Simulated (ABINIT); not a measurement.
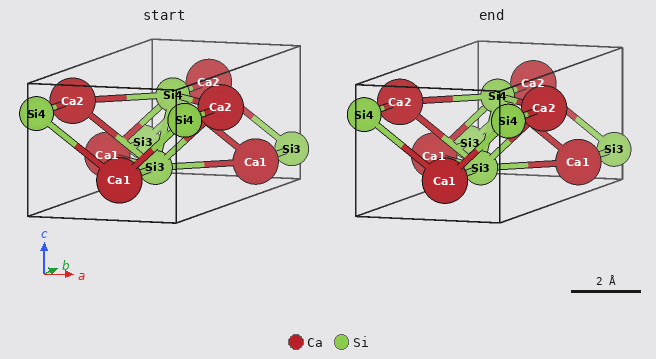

The structure of a crystal of CaSi (set up in Cmcm) before (left) and after (right) a relaxation, at one scale.

Style: ball-and-stick. Shown: the conventional cell (2 times the calculation's cell), slightly off an axis. Lengths and directions refer to the drawn axes.

The run lets cell and atoms move.

Level of theory: ABINIT 10.8.3, Kohn-Sham DFT of a periodic cell, PBEsol, PseudoDojo NC SR PBEsol v0.4 stringent.

Input
```
# Pseudopotentials
pp_dirpath "./"
pseudos "Ca.upf, Si.upf"

# Structure
acell 3*1.0 Angstrom
rprim
     2.2950000000    -5.3975000000     0.0000000000
     2.2950000000     5.3975000000     0.0000000000
     0.0000000000     0.0000000000     3.9100000000
ntypat 2
znucl 20 14
natom 4
typat 1 1 2 2
chkprim 0
chksymtnons 0
tolsym 1.0e-6
xred
   0.3600000000   0.6400000000            1/4
   0.6400000000   0.3600000000            3/4
   0.0700000000   0.9300000000            1/4
   0.9300000000   0.0700000000            3/4

# Plane-wave basis
ecut 34.0
ecutsm 0.5

# k points
kptopt 1
ngkpt 4 4 5
nshiftk 1
shiftk 0.0 0.0 0.0

# Exchange and correlation
ixc -116133

# Bands and occupations
nband 18
occopt 3
tsmear 0.05 eV

# SCF cycle
nstep 80
tolvrs 1.0e-12

# Output
iomode 3
prteig 0
prtebands 0
prtwf 0
prtden 0

# Relaxation
ionmov 2
optcell 2
ntime 50
tolmxf 2.0e-5
dilatmx 1.08
```

Launched with:
```bash
abinit run.abi > log 2>&1
```

Summarise the run.

Answer. The run was cut off at its time limit before it had confirmed the relaxation, so the last structure need not be the relaxed one. The largest moves relative to the cell, 0.012 Å, are those of Si3 and Si4. Si4 goes along −b. By element the largest moves are Si 0.012 Å, Ca 0.007 Å. Cell: a 4.590 → 4.461 Å (−2.8 %), b 10.795 → 10.639 Å (−1.4 %), c 3.910 → 3.873 Å (−0.9 %). Volume −5.1 %. Among the contacts that change: Ca1–Si3 3.226 → 3.144 Å, Ca1–Si4 3.108 → 3.048 Å, Si3–Si4 2.471 → 2.429 Å, Ca1–Si3 (another image) 3.131 → 3.104 Å. The space group stays Cmcm (No. 63). Over 6 geometry steps the energy falls by 13.4 meV per atom. Largest force component: 0.26 eV/Å at the start, 0.045 eV/Å at the end. Pressure: −2.85 GPa at the start and −0.04 GPa at the end.

The PBEsol cell relaxation behind this (4 atoms in its input) was stopped at its time limit after 25 min of wall time on one thread of Arm Neoverse N1. The host was shared with other jobs, which can slow a run.
